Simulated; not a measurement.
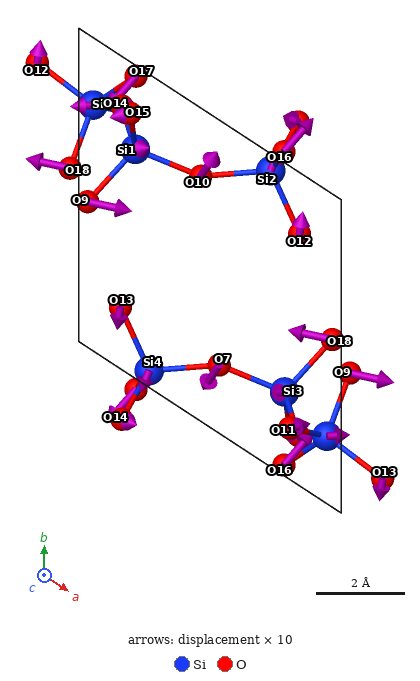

This is a relaxation of solid SiO₂ (set up in R-3). The starting structure is drawn; purple arrows show the displacements (the part carried along by the change of the cell is left out), 10 times their true length.

A ball-and-stick model of the cell of the calculation, seen along the c axis.

Case: volume × 1.03, shape and atoms relaxed.

All numbers below come from DFT LDA, scalar-relativistic, plane waves, PAW.

Input
```yaml
crystal:
  lattice:
    - [6.2967718153, 3.6354429026, 2.3911029453]
    - [-6.2967718153, 3.6354429026, 2.3911029453]
    - [0.0, -7.2708858052, 2.3911029454]
  atoms:
    - { symbol: Si, position: [0.2154338373, 0.7315580833, 0.9458330605] }
    - { symbol: Si, position: [0.7315580833, 0.9458330605, 0.2154338373] }
    - { symbol: Si, position: [0.7845661627, 0.2684419167, 0.0541669395] }
    - { symbol: Si, position: [0.2684419167, 0.0541669395, 0.7845661627] }
    - { symbol: Si, position: [0.9458330605, 0.2154338373, 0.7315580833] }
    - { symbol: Si, position: [0.0541669395, 0.7845661627, 0.2684419167] }
    - { symbol: O, position: [0.535171013, 0.2180123748, 0.9664280827] }
    - { symbol: O, position: [0.8363508716, 0.1583994484, 0.1963452321] }
    - { symbol: O, position: [0.0335719173, 0.464828987, 0.7819876252] }
    - { symbol: O, position: [0.464828987, 0.7819876252, 0.0335719173] }
    - { symbol: O, position: [0.8036547679, 0.1636491284, 0.8416005516] }
    - { symbol: O, position: [0.8416005516, 0.8036547679, 0.1636491284] }
    - { symbol: O, position: [0.1583994484, 0.1963452321, 0.8363508716] }
    - { symbol: O, position: [0.1636491284, 0.8416005516, 0.8036547679] }
    - { symbol: O, position: [0.1963452321, 0.8363508716, 0.1583994484] }
    - { symbol: O, position: [0.7819876252, 0.0335719173, 0.464828987] }
    - { symbol: O, position: [0.2180123748, 0.9664280827, 0.535171013] }
    - { symbol: O, position: [0.9664280827, 0.535171013, 0.2180123748] }
basis:
  ecutwfc: 420
kpoints:
  mp_grid: { grid: [6, 6, 6] }
hamiltonian:
  xc: lda
scf:
  occupations: { method: gaussian, width: 0.02 }
output:
  forces: true
  stress: true
  eigenvalues: true
relax:
  adjacent_minimum: "off"
  f_tol: 0.01
  max_steps: 30
  cell: { stress_tol: 0.1, fix: [volume] }
```

Launched with:
```bash
dft run input.yaml --threads 4 --pin off --max-ram 10240MiB --backend cpu --events-out ev --progress --plain --runs-dir out
```

Question: What did the optimiser do to the structure, and how much energy did it gain?

Answer: Over 4 accepted moves (5 points after the start) the energy falls by 0.115 eV per cell of the calculation. The largest force component goes from 0.28 to 0.0089 eV/Å. The pressure goes from −3.95 to −0.22 GPa. The SCF was repeated once at an unchanged geometry on a basis and grid sized afresh for the cell, which shifted the energy by 0.4 meV per cell of the calculation at most. The largest moves relative to the cell, 0.11 Å, are those of O7, O9, O10, O16, O17 and O18. O17 goes along [−2 −3 −1]. Largest moves by element: O 0.11 Å, Si 0.05 Å. The drawn cell changes at constant volume: a = b = c 7.654 → 7.631 Å (−0.3 %), α 110.7° → 110.5°, β 110.7° → 110.5°, γ 110.7° → 110.5°. Near-neighbour distances that change, for instance: Si1–O10 1.623 → 1.605 Å, Si1–O9 1.620 → 1.603 Å. Bond angles that change, for instance: Si4–O17–Si6 150.1° → 153.5°. The space group stays R-3 (No. 148). The run took 45 s on 4 threads of Intel(R) Xeon(R) 6975P-C (Granite Rapids), with other jobs on the host, peak memory 1.2 GiB.
